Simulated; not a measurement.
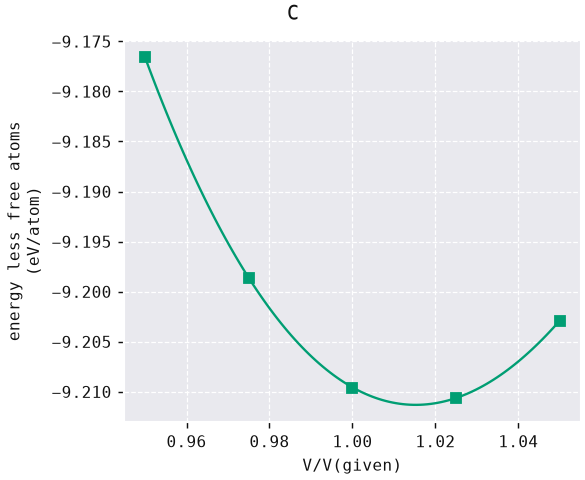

The picture above shows the energy less free atoms against V/V(given) for C, space group R-3m (No. 166).

The given structure:
```
CELL_PARAMETERS angstrom
1.22803 0.70900 3.34701
-1.22803 0.70900 3.34701
0.00000 -1.41800 3.34701
ATOMIC_POSITIONS crystal
C 0.16400 0.16400 0.16400
C 0.83600 0.83600 0.83600
```

Computed with an electronic-structure code: periodic Kohn-Sham DFT of a crystal at fixed atoms, scaled to the stated factor times the given cell; pressure positive in compression, energy less spherical unpolarised free atoms. Level: PBE.

```tsv
setting	value
method	all-electron LAPW
relativity	scalar
k mesh	17×17×17
occupations	Fermi–Dirac
smearing width	0.03 eV
basis error target	0.5 (meV/atom)
nucleus	Gaussian
```

V(given) is 8.74 Å³/atom.

From this curve and the settings, what does the calculation give for the pressure at the same points?

The pressure falls from 20.5 GPa at V/V(given) 0.950 to −8.7 GPa at 1.050, and changes sign near 1.016.

```json
{"V/V(given)": "0.950", "pressure (GPa)": "20.5"}
{"V/V(given)": "0.975", "pressure (GPa)": "11.9"}
{"V/V(given)": "1.000", "pressure (GPa)": "4.3"}
{"V/V(given)": "1.025", "pressure (GPa)": "-2.6"}
{"V/V(given)": "1.050", "pressure (GPa)": "-8.7"}
```

Keep in mind: small gap, it may come from the mesh; shape and atomic fractions are frozen while scaling, which makes layered, chain and framework solids too stiff.

Time and hardware: 5 timed runs behind this (inputs of 2 atoms) took 49 to 68 s of wall time each (median 53 s), on one thread (processor not recorded). The program was a development build.
